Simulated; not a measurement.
System: TiCl₃ (a slab or sheet, periodic in two directions).

Structure:
```xyz
8
Lattice="5.9703 0.0000 0.0000 -2.9851 5.1704 0.0000 0.0000 0.0000 31.6121" Properties=species:S:1:pos:R:3 pbc="T T T"
Cl    1.9595    3.4999   14.3960
Cl   -1.0256    5.1175   14.3960
Cl   -0.9339    1.7235   14.3960
Ti    0.0000    3.4469   15.8060
Ti    0.0000    0.0000   15.8061
Cl    1.0256    5.1175   17.2162
Cl   -1.9595    3.4999   17.2162
Cl    0.9339    1.7235   17.2162
```

Input of one of the runs behind the figure:
```
crystal:
  lattice:
    - [5.9702834052, 0.0, 0.0]
    - [-2.9851417026, 5.1704170967, 0.0]
    - [0.0, 0.0, 31.6121117973]
  atoms:
    - { symbol: Cl, position: [0.6666676007, 0.6769065538, 0.4553935538] }
    - { symbol: Cl, position: [0.3230934462, 0.9897610469, 0.4553935538] }
    - { symbol: Cl, position: [0.0102389531, 0.3333323993, 0.4553935538] }
    - { symbol: Ti, position: [0.3333333333, 0.6666666667, 0.4999973833], spin: 0.83 }
    - { symbol: Ti, position: [0.0, 0.0, 0.5000026167], spin: 0.83 }
    - { symbol: Cl, position: [0.6666657326, 0.9897601129, 0.5446064462] }
    - { symbol: Cl, position: [0.0102398871, 0.6769056197, 0.5446064462] }
    - { symbol: Cl, position: [0.3230943803, 0.3333342674, 0.5446064462] }
  periodic: [true, true, false]
basis:
  ecutwfc: 420
kpoints:
  mp_grid: { grid: [6, 6, 1] }
  band_path:
    path:
      - [0, 0, 0]
      - [0.5, 0, 0]
      - [0.3333333333333, 0.3333333333333, 0]
      - [0, 0, 0]
    npoints: 8
hamiltonian:
  xc: pbe
  dispersion: d3bj
scf:
  occupations: { method: gaussian, width: 0.1 }
output:
  forces: true
  stress: true
  eigenvalues: true
  populations: true
  write_density: true
  write_potential: true
  elf: true
  volumetric_format: npy
magnetization:
  spin_polarized: true
efield:
  axis: 3
  amplitude: -0.2
```

Command:
```bash
dft run input.yaml --threads 4 --pin off --max-ram 10240MiB --backend cpu --events-out ev --progress --plain --runs-dir out
```

Calculation: a free-standing sheet in an external electric field along +c, atoms held, the sheet is isolated along c, plane waves with PAW datasets, Γ-centred k mesh. Level: PBE with D3(BJ), collinear spin.

- wave cutoff: 420 eV
- k mesh: 6×6×1
- occupations: Gaussian
- smearing width: 0.1 eV
- cell kind: slab
- boundary: isolated

Predict the energy change against field along the normal. The field along the normal takes the values −0.20, 0.00, 0.10, 0.20, 0.35 V/Å.

A parabola through the points at small field, E = −pF − αF²/2, gives a polarisability α of 0.72 e·Å²/V per cell and a dipole p of 0.000 e·Å, zero within the fit. Among the computed points the energy change is highest at 0.00 V/Å and falls on both sides, to −14.34 meV/cell at −0.20 V/Å and −43.92 meV/cell at 0.35 V/Å, as the field polarises the system.

```
field along the normal (V/Å)  energy change (meV/cell)
                       -0.20                    -14.34
                        0.00                      0.00
                        0.10                     -3.58
                        0.20                    -14.34
                        0.35                    -43.92
```

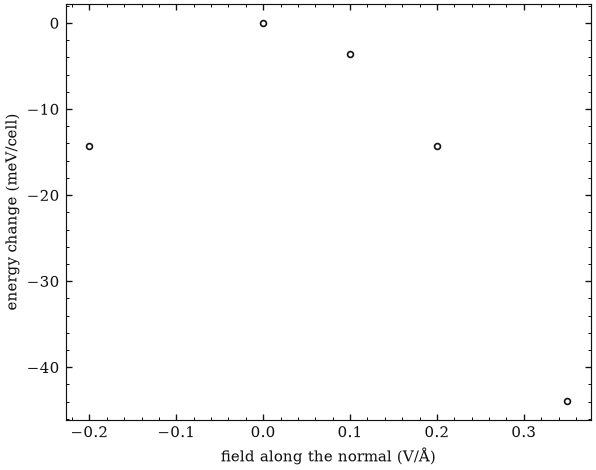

Keep in mind: structure snapped to symmetry; xc potential rough in thin density.

Run times: 4 timed runs behind this (PBE+D3(BJ) single point; inputs of 8 atoms) needed 22 to 30 s of wall time each, on 4 threads of Intel Xeon 6975P-C (Granite Rapids). The hosts were shared, and the program was a development build.
